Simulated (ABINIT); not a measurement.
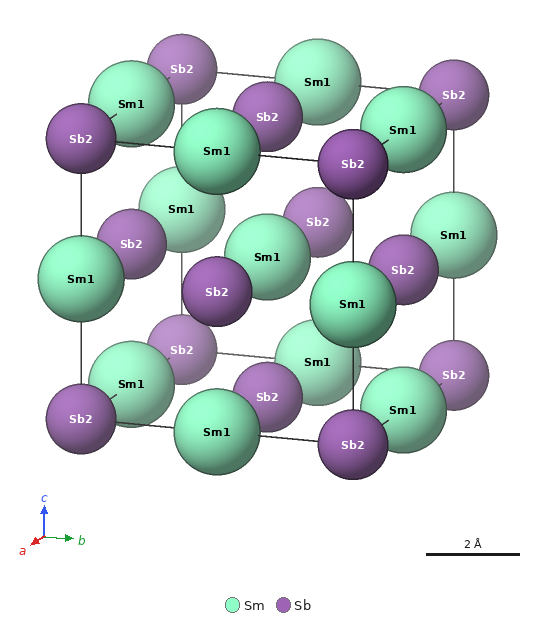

Fig. 1: The structure as given in the input (spheres-only view of the cell 4 times as large as that of the calculation, set on its symmetry axes, seen slightly off an axis; atoms are numbered from 1 in the order of the input). An atom can appear more than once, as a periodic image.

**SmSb: geometry relaxation (part 1 of 3)**

- system: SmSb (Fm-3m, 2 atoms in the cell)
- method: Kohn-Sham DFT of a periodic cell, LDA, JTH PAW LDA v2.0, spin-polarised (ABINIT 10.8.3)

The structure derives from an entry of the Crystallography Open Database.

What the program printed
```
.Version 10.8.3 of ABINIT
 Symmetries : space group Fm -3 m (#225); Bravais cF (face-center cubic)
================================================================================
 Values of the parameters that define the memory need of the present run
     intxc =       0    ionmov =       2      iscf =      17    lmnmax =      32
     lnmax =       8     mgfft =      40  mpssoang =       4    mqgrid =    3001
     natom =       2  nloc_mem =       2    nspden =       2   nspinor =       1
    nsppol =       2      nsym =      48    n1xccc =       1    ntypat =       2
    occopt =       3   xclevel =       1
       mpw =        2251          nfft =       64000          nkpt =          10
 PAW method is used; the additional fine FFT grid is defined by:
   mgfftf=        54    nfftf =    157464
================================================================================
================================================================================

--------------------------------------------------------------------------------
------------- Echo of variables that govern the present computation ------------
--------------------------------------------------------------------------------
 -outvars: echo values of preprocessed input variables --------
            acell      8.3755407700E+00  8.3755407700E+00  8.3755407700E+00 Bohr
              amu      1.50360000E+02  1.21753000E+02
          chkprim           0
      chksymtnons           0
          dilatmx      1.08000000E+00
             ecut      2.00000000E+01 Hartree
           ecutsm      5.00000000E-01 Hartree
           ionmov           2
              ixc           7
         kptrlatt        5    0    0      0    5    0      0    0    5
          kptrlen      4.18777039E+01
            natom           2
            nband          24
            ngfft          40      40      40
          ngfftdg          54      54      54
             nkpt          10
           nspden           2
           nsppol           2
            nstep          80
             nsym          48
            ntime          50
           ntypat           2
           occopt           3
          optcell           2
        pawecutdg      4.00000000E+01 Hartree
           prtden           0
        prtebands           0
           prteig           0
            prtwf           0
            rprim      0.0000000000E+00  7.0710678120E-01  7.0710678120E-01
                       7.0710678120E-01  0.0000000000E+00  7.0710678120E-01
                       7.0710678120E-01  7.0710678120E-01  0.0000000000E+00
          spgroup         225
           spinat      0.0000000000E+00  0.0000000000E+00  5.0000000000E+00
                       0.0000000000E+00  0.0000000000E+00  0.0000000000E+00
           tolmxf      2.00000000E-05
           tolsym      1.00000000E-06
           tolvrs      1.00000000E-10
           tsmear      1.83747000E-03 Hartree
            typat      1  2
           useylm           1
           xangst      3.1339999979E+00  3.1339999979E+00  3.1339999979E+00
                       0.0000000000E+00  0.0000000000E+00  0.0000000000E+00
            xcart      5.9224016747E+00  5.9224016747E+00  5.9224016747E+00
                       0.0000000000E+00  0.0000000000E+00  0.0000000000E+00
             xred      5.0000000000E-01  5.0000000000E-01  5.0000000000E-01
                       0.0000000000E+00  0.0000000000E+00  0.0000000000E+00
            znucl       62.00000   51.00000

================================================================================

 chkinp: Checking input parameters for consistency.

================================================================================
== DATASET  1 ==================================================================

--- !DatasetInfo
iteration_state: {dtset: 1, }
dimensions: {natom: 2, nkpt: 10, mband: 24, nsppol: 2, nspinor: 1, nspden: 2, mpw: 2251, }
cutoff_energies: {ecut:  20.0, pawecutdg:  40.0, }
electrons: {nelect:   3.10000000E+01, charge:   0.00000000E+00, occopt:   3.00000000E+00, tsmear:   1.83747000E-03, }
meta: {optdriver: 0, ionmov: 2, optcell: 2, iscf: 17, paral_kgb: 0, }
...

 Exchange-correlation functional for the present dataset will be:
  LDA: Perdew-Wang 92 LSD fit to Ceperley-Alder data - ixc=7
  J.P.Perdew and Y.Wang, PRB 45, 13244 (1992)

 Real(R)+Recip(G) space primitive vectors, cartesian coordinates (Bohr,Bohr^-1):
 R(1)=  0.0000000  5.9224017  5.9224017  G(1)= -0.0844252  0.0844252  0.0844252
 R(2)=  5.9224017  0.0000000  5.9224017  G(2)=  0.0844252 -0.0844252  0.0844252
 R(3)=  5.9224017  5.9224017  0.0000000  G(3)=  0.0844252  0.0844252 -0.0844252
 Unit cell volume ucvol=  4.1545460E+02 bohr^3
 Angles (23,13,12)=  6.00000000E+01  6.00000000E+01  6.00000000E+01 degrees

 Coarse grid specifications (used for wave-functions):

 getcut: wavevector=  0.0000  0.0000  0.0000  ngfft=  40  40  40
         ecut(hartree)=     23.328   => boxcut(ratio)=   2.19656

 Fine grid specifications (used for densities):

 getcut: wavevector=  0.0000  0.0000  0.0000  ngfft=  54  54  54
         ecut(hartree)=     46.656   => boxcut(ratio)=   2.09754

--- Pseudopotential description ------------------------------------------------
- pspini: atom type   1  psp file is ./Sm.LDA_PW-JTH.xml
 Pseudopotential format is: paw10
 basis_size (lnmax)=  8 (lmn_size= 32), orbitals=   0   0   1   1   2   2   3   3
 Spheres core radius: rc_sph= 2.50924314
 Shapefunction is SIN type: shapef(r)=[sin(pi*r/rshp)/(pi*r/rshp)]**2
 Radius for shape functions =  2.31750691
 Compensation charge density is not taken into account in XC energy/potential

- pspini: atom type   2  psp file is ./Sb.LDA_PW-JTH.xml
 Pseudopotential format is: paw10
 basis_size (lnmax)=  6 (lmn_size= 18), orbitals=   0   0   1   1   2   2
 Spheres core radius: rc_sph= 2.40089151
 Shapefunction is BESSEL type: shapef(r,l)=aa(1,l)*jl(q(1,l)*r)+aa(2,l)*jl(q(2,l)*r)
 Radius for shape functions =  2.00542650
 Compensation charge density is not taken into account in XC energy/potential

   2.89071070E+03                                ecore*ucvol(ha*bohr**3)
--------------------------------------------------------------------------------

================================================================================

=== [ionmov= 2] Broyden-Fletcher-Goldfarb-Shanno method (forces)
================================================================================

--- Iteration: ( 1/50) Internal Cycle: (1/1)
--------------------------------------------------------------------------------

---SELF-CONSISTENT-FIELD CONVERGENCE--------------------------------------------

--- !BeginCycle
iteration_state: {dtset: 1, itime: 1, icycle: 1, }
solver: {iscf: 17, nstep: 80, nline: 4, wfoptalg: 10, }
tolerances: {tolvrs: 1.00E-10, }
...

     iter   Etot(hartree)      deltaE(h)  residm     nres2   difmagsph maxmagsph
 ETOT  1  -163.83367345993    -1.638E+02 2.831E+01 9.048E+02 4.444E-01 4.444E-01
 ETOT  2  -179.32621627647    -1.549E+01 9.559E-01 4.424E+03 4.378E-01 3.059E-02
 ETOT  3  -164.99946946558     1.433E+01 2.448E-01 5.780E+02 5.081E+00 5.088E+00
 ETOT  4  -165.13316764307    -1.337E-01 4.717E-02 2.878E+02 1.498E+00 6.586E+00
 ETOT  5  -165.19691558024    -6.375E-02 1.519E-02 3.137E+02 4.416E-02 6.542E+00
 ETOT  6  -165.21751440953    -2.060E-02 6.051E-03 3.806E+02 5.133E-01 6.029E+00
 ETOT  7  -165.73418589972    -5.167E-01 1.148E-01 9.716E+02 2.983E+00 3.046E+00
 ETOT  8  -165.20672624311     5.275E-01 1.358E-01 2.056E+02 3.887E+00 6.933E+00
 ETOT  9  -165.11351903029     9.321E-02 4.510E-02 4.414E+01 8.139E-01 6.119E+00
 ETOT 10  -165.12541849737    -1.190E-02 8.670E-02 6.065E+01 1.563E+00 4.555E+00
 ETOT 11  -165.19179998577    -6.638E-02 2.122E-01 1.042E+02 2.420E+00 6.976E+00
 ETOT 12  -165.10580936140     8.599E-02 2.930E-02 2.652E+01 6.886E-01 6.287E+00
 ETOT 13  -165.09839564218     7.414E-03 9.961E-03 1.915E+00 6.823E-01 5.605E+00
 ETOT 14  -165.10826584872    -9.870E-03 3.095E-03 2.447E+01 5.253E-01 6.130E+00
 ETOT 15  -165.10109539908     7.170E-03 1.022E-02 1.908E+00 1.011E+00 5.119E+00
 ETOT 16  -165.09978394802     1.311E-03 3.010E-03 1.884E-01 3.217E-01 5.441E+00
 ETOT 17  -165.09994168753    -1.577E-04 4.664E-03 2.348E-02 6.023E-02 5.380E+00
 ETOT 18  -165.10244780670    -2.506E-03 1.858E-03 4.784E+00 3.284E-01 5.709E+00
 ETOT 19  -165.10225122674     1.966E-04 1.460E-04 4.336E+00 1.764E-02 5.691E+00
 ETOT 20  -165.10054988298     1.701E-03 4.769E-04 9.189E-01 1.634E-01 5.528E+00
 ETOT 21  -165.10014289228     4.070E-04 1.665E-04 1.914E-02 1.280E-01 5.400E+00
 ETOT 22  -165.10012007652     2.282E-05 2.397E-05 4.400E-03 8.690E-03 5.391E+00
 ETOT 23  -165.10011854352     1.533E-06 2.835E-05 1.134E-03 1.041E-02 5.381E+00
 ETOT 24  -165.10011893335    -3.898E-07 1.217E-05 6.859E-04 1.116E-03 5.380E+00
 ETOT 25  -165.10011883917     9.418E-08 1.544E-05 2.914E-05 3.056E-03 5.383E+00
 ETOT 26  -165.10011930471    -4.655E-07 7.879E-06 5.824E-04 3.353E-03 5.380E+00
 ETOT 27  -165.10011908915     2.156E-07 1.531E-05 6.707E-06 3.898E-03 5.384E+00
 ETOT 28  -165.10011911187    -2.272E-08 7.262E-06 1.283E-06 5.111E-04 5.383E+00
 ETOT 29  -165.10011912809    -1.623E-08 1.572E-05 1.497E-06 2.975E-04 5.384E+00
 ETOT 30  -165.10011913096    -2.871E-09 7.361E-06 2.557E-07 2.284E-04 5.383E+00
 ETOT 31  -165.10011913117    -2.106E-10 1.586E-05 2.085E-08 4.132E-05 5.383E+00
 ETOT 32  -165.10011913122    -4.889E-11 7.385E-06 1.178E-07 7.445E-05 5.383E+00
 ETOT 33  -165.10011913117     4.817E-11 1.589E-05 8.725E-10 5.350E-05 5.383E+00
 ETOT 34  -165.10011913118    -4.007E-12 7.374E-06 3.678E-10 7.554E-06 5.383E+00
 ETOT 35  -165.10011913118     1.506E-12 1.583E-05 1.625E-10 4.798E-06 5.383E+00
 ETOT 36  -165.10011913118    -6.253E-13 7.329E-06 2.129E-10 4.069E-06 5.383E+00
 ETOT 37  -165.10011913118    -8.811E-13 1.570E-05 4.092E-12 1.862E-06 5.383E+00

 At SCF step   37       nres2   =  4.09E-12 < tolvrs=  1.00E-10 =>converged.

 Cartesian components of stress tensor (hartree/bohr^3)
  sigma(1 1)=  3.58906509E-05  sigma(3 2)=  0.00000000E+00
  sigma(2 2)=  3.58906509E-05  sigma(3 1)=  0.00000000E+00
  sigma(3 3)=  3.58906509E-05  sigma(2 1)=  0.00000000E+00

--- !ResultsGS
iteration_state: {dtset: 1, itime: 1, icycle: 1, }
comment   : Summary of ground state results
lattice_vectors:
- [  0.0000000,   5.9224017,   5.9224017, ]
- [  5.9224017,   0.0000000,   5.9224017, ]
- [  5.9224017,   5.9224017,   0.0000000, ]
lattice_lengths: [   8.37554,    8.37554,    8.37554, ]
lattice_angles: [ 60.000,  60.000,  60.000, ] # degrees, (23, 13, 12)
lattice_volume:   4.1545460E+02
convergence: {deltae: -8.811E-13, res2:  4.092E-12, residm:  1.570E-05, diffor: null, }
etotal    :  -1.65100119E+02
entropy   :   0.00000000E+00
fermie    :   1.61931728E-01
cartesian_stress_tensor: # hartree/bohr^3
- [  3.58906509E-05,   0.00000000E+00,   0.00000000E+00, ]
- [  0.00000000E+00,   3.58906509E-05,   0.00000000E+00, ]
- [  0.00000000E+00,   0.00000000E+00,   3.58906509E-05, ]
pressure_GPa:  -1.0559E+00
xred      :
- [  5.0000E-01,   5.0000E-01,   5.0000E-01, Sm]
- [  0.0000E+00,   0.0000E+00,   0.0000E+00, Sb]
cartesian_forces: # hartree/bohr
- [ -0.00000000E+00,  -0.00000000E+00,  -0.00000000E+00, ]
- [ -0.00000000E+00,  -0.00000000E+00,  -0.00000000E+00, ]
force_length_stats: {min:   0.00000000E+00, max:   0.00000000E+00, mean:   0.00000000E+00, }
...

 Integrated electronic and magnetization densities in atomic spheres:
 ------------------------------------------------------------------------------------------------------------
 Radius=ratsph(iatom), smearing ratsm=  0.0000. Diff(up-dn)=approximate z local magnetic moment.
    Atom    Radius    up_density   dn_density  Total(up+dn)  Diff(up-dn)
    1 Sm   2.50924     9.407444     4.023999     13.431443     5.383445
    2 Sb   2.40089     6.264091     6.338992     12.603083    -0.074901
 ------------------------------------------------------------------------------------------------------------
  Sum:                15.671535    10.362991     26.034526     5.308544
 Total magnetization (from the atomic spheres):                5.308544
 Total magnetization (exact up - dn):                          5.392596

---OUTPUT-----------------------------------------------------------------------
```

The LDA cell relaxation behind this (2 atoms in its input) took 4.7 min (wall time) on one thread of Intel Xeon Platinum 8488C (Sapphire Rapids). Launch command: `abinit run.abi > log 2>&1`. The host was shared with other jobs.
